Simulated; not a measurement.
The calculation's input:

```
crystal:
  lattice:
    - [5.7102790035, 0.0, 0.0]
    - [-2.8551395017, 4.9452466797, 0.0]
    - [0.0, 0.0, 20.6624232825]
  atoms:
    - { symbol: Ti, position: [0.3333333333, 0.1666666667, 0.3871762712] }
    - { symbol: Ti, position: [0.3333333333, 0.6666666667, 0.3871762712] }
    - { symbol: Ti, position: [0.8333333333, 0.1666666667, 0.3871762712] }
    - { symbol: Ti, position: [0.8333333333, 0.6666666667, 0.3871762712] }
    - { symbol: Ti, position: [0.6666666667, 0.3333333333, 0.5] }
    - { symbol: Ti, position: [0.6666666667, 0.8333333333, 0.5] }
    - { symbol: Ti, position: [0.1666666667, 0.3333333333, 0.5] }
    - { symbol: Ti, position: [0.1666666667, 0.8333333333, 0.5] }
    - { symbol: Ti, position: [0.0, 0.5, 0.6128237288] }
    - { symbol: Ti, position: [0.0, 0.0, 0.6128237288] }
    - { symbol: Ti, position: [0.5, 0.5, 0.6128237288] }
    - { symbol: Ti, position: [0.5, 0.0, 0.6128237288] }
basis:
  ecutwfc: 420
kpoints:
  mp_grid: { grid: [4, 4, 1] }
hamiltonian:
  xc: pbe
  dispersion: d3bj
scf:
  occupations: { method: gaussian, width: 0.1 }
output:
  forces: true
  eigenvalues: true
  write_density: true
  write_potential: true
  elf: true
  volumetric_format: npy
relax:
  adjacent_minimum: "off"
  f_tol: 0.03
  max_steps: 70
  constraints: [{ sites: [0, 1, 2, 3] }]
efield:
  axis: 3
  dipole_correction: true
  ramp_width: 0.04
```

Command:

```sh
dft run input.yaml --threads 4 --pin off --max-ram 10240MiB --backend cpu --events-out ev --progress --plain --runs-dir out
```

The fields are those of the run's last geometry, not of the input's.

Computed without spin polarisation.

Method: DFT PBE+D3(BJ), scalar-relativistic, plane waves, PAW.

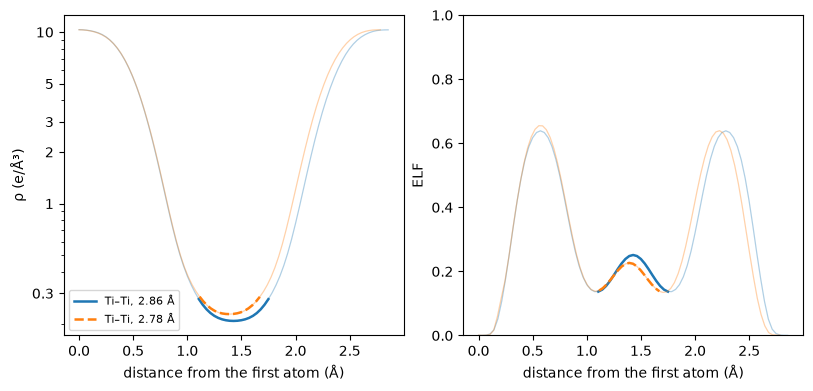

Ti (slab). Valence electron density and ELF along straight lines between neighbouring atoms. Thin, pale parts lie inside the atomic spheres.

The density is the valence pseudo-density of a PAW calculation; it isn't the true density close to the nuclei.

What can be read from the curves?

Answer. Ti–Ti (2.86 Å): ρ is about 0.21 e/Å³ halfway; the ELF is about 0.25 at the midpoint: no localised pair shows between them.
Ti–Ti (2.78 Å): ρ is about 0.23 e/Å³ halfway; the ELF is about 0.25 at the midpoint: no localised pair shows between them.

Cost: a run of the PBE+D3(BJ) relaxation behind this (12 atoms in its input) took 25 s of wall time on 4 threads of Arm Neoverse V1, with a peak memory of 1.1 GiB. The host was shared with other jobs. The program was a development build.
